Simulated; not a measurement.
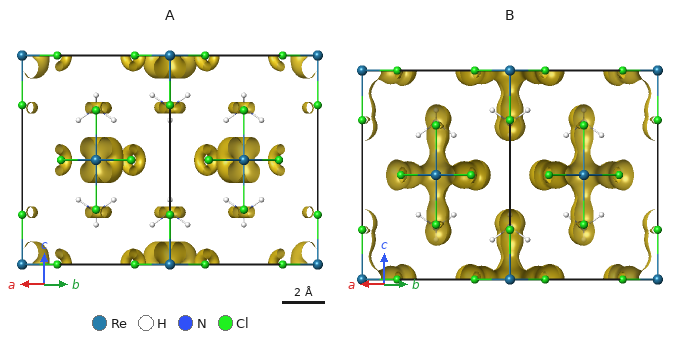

ReH8N2Cl6: densities of the states in two energy windows, as isosurfaces (each at a level of its own) in the conventional cell.

Space group Fm-3m; not relaxed (largest force 0.4 eV/Å); spin-polarised. Net moment 3.0 μB in the 17-atom cell of the calculation; other magnetic orders weren't tried. Spin-orbit coupling, left out here, splits and shifts the levels of such heavy elements, by tenths of an eV up to several eV. The cell comes from a database of computed structures, not from a measurement.

Computed with DFT PBEsol, scalar-relativistic, plane waves, PAW.

In a PAW calculation such maps are meaningful between the atoms, not at the nuclei.

The windows, about the valence-band maximum, are −6.0 to −3.3 eV and −0.6 to 0.0 eV. Which panel shows which?

Answer. Panel A: −0.6 to 0.0 eV, the top of the valence band, mainly Re 5d (60 %) and Cl 3p (40 %).
Panel B: −6.0 to −3.3 eV, a separate group of bands, mainly Cl 3p (80 %) and Re 5d (20 %).
The characters are Löwdin shares on a minimal set of atomic orbitals.

Run time: 16 s on 4 threads of Arm Neoverse N1 (shared host), peak memory 0.86 GiB.
